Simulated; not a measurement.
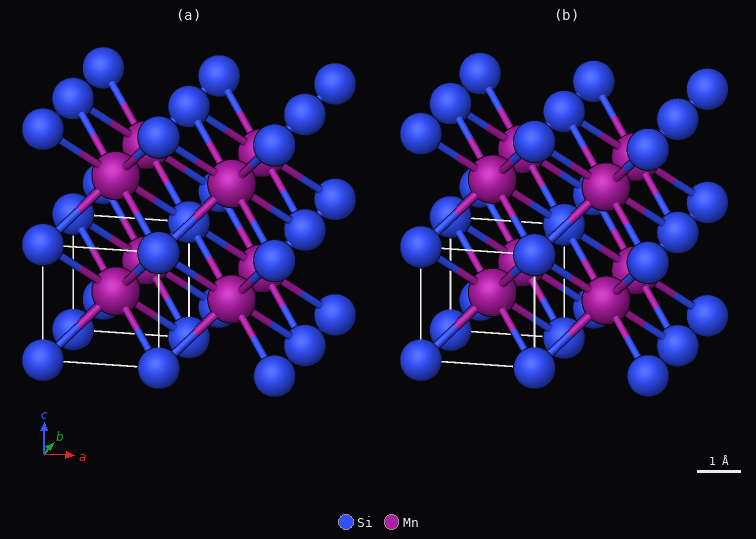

The structure of crystalline MnSi (a generated structure, set up in Pm-3m) (coarse preliminary run) before (left) and after (right) a relaxation, at one scale.

A ball-and-stick model of the cell of the calculation, repeated 2 × 2 × 2 with one cell outlined, seen slightly off an axis.

Case: Al → Si, Fe → Mn on all its sites, cell and atoms relaxed.

All numbers below come from DFT PBEsol, scalar-relativistic, plane waves, PAW. Set-up: plane-wave cutoff 420 eV; k-point mesh 8 × 8 × 8; occupations gaussian; smearing width 0.1 eV; no spin polarisation; cell and atoms relaxed; force threshold 0.05 eV/Å; at most 60 steps.

**Describe what moved and what it gained.**

Over 2 accepted moves (3 points after the start) the energy falls by 51.7 meV per cell of the calculation. All forces vanish by symmetry, so only the cell relaxes. The pressure goes from −12.55 to −0.12 GPa. At 1 point the geometry stayed and the basis and grid were re-selected for the new cell (energy shift of 0.2 meV per cell of the calculation at most each time). No atom moves by more than 0.005 Å relative to the cell. The drawn cell changes as follows: a = b = c 2.822 → 2.768 Å (−1.9 %); the volume changes by −5.7 %. Near-neighbour distances that change, for instance: Mn–Mn 2.822 → 2.768 Å, Mn–Si 2.444 → 2.397 Å. The space group stays Pm-3m (No. 221).

Limits of the set-up: an element that often carries a moment was run without spin polarisation.

Run time: the PBEsol cell relaxation behind this (2 atoms in its input) took 3.2 s on one thread of Intel Xeon Platinum 8488C (Sapphire Rapids), with a peak memory of 0.35 GiB. Command: `dft run input.yaml --threads 1 --pin off --max-ram 2560MiB --backend cpu --events-out ev --progress --plain --runs-dir out`. The host was shared with other jobs. The program was a development build.
